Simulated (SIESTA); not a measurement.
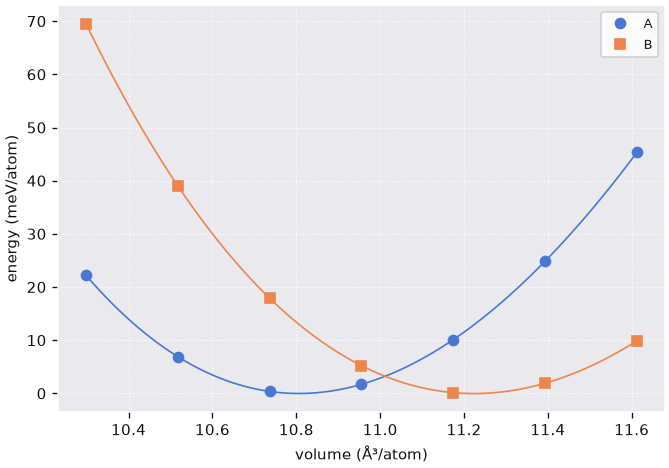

The figure compares two calculations of the energy against volume, each curve from its own zero. The first is for HfO₂, space group Pca2_1 (No. 29).

The cell holds 12 atoms.

Computed with SIESTA 5.4.2: DFT in numerical atomic orbitals with pseudopotentials, no spin polarisation; energies at scaled volumes of the given cell, shape and fractions fixed, counted from the fit's minimum, third-order Birch-Murnaghan fit. Level: LDA.

- k mesh: 4×4×4
- occupations: Fermi–Dirac
- smearing width: 0.05 eV
- potentials: PseudoDojo 0.4 standard, converted to PSML, two zetas on semicore shells
- program settings: basis DZP, mesh cutoff 800 Ry

In the second, the level changes from LDA to vdW-DF-cx.

Q: Which of A and B is the second calculation, and what did the change do?

A: B. The equilibrium volume rises from 10.81 to 11.22 Å³/atom (+3.8 %) and the bulk modulus falls from 274 to 251 GPa (−8.4 %).

For both, limits of the calculation: mulliken charges of long orbitals; short basis over semicore shells; the atomic fractions, and in a volume scan the shape, are frozen while scaling, which makes layered, chain and framework solids too stiff.

V0 and the bulk modulus come from third-order Birch–Murnaghan fits.

Timing: 16 timed runs behind this (inputs of 12 atoms) needed 2.8 to 26 min of wall time each (median 3.5 min), on one thread of AMD EPYC 9R45 (Zen 5) or Intel Xeon 6975P-C (Granite Rapids). Of these: LDA single point (7 runs), 2.8 to 3.4 min each; vdW-DF-cx equation of state, 26 min. Each time covers all that its run computed. The hosts were shared with other jobs.
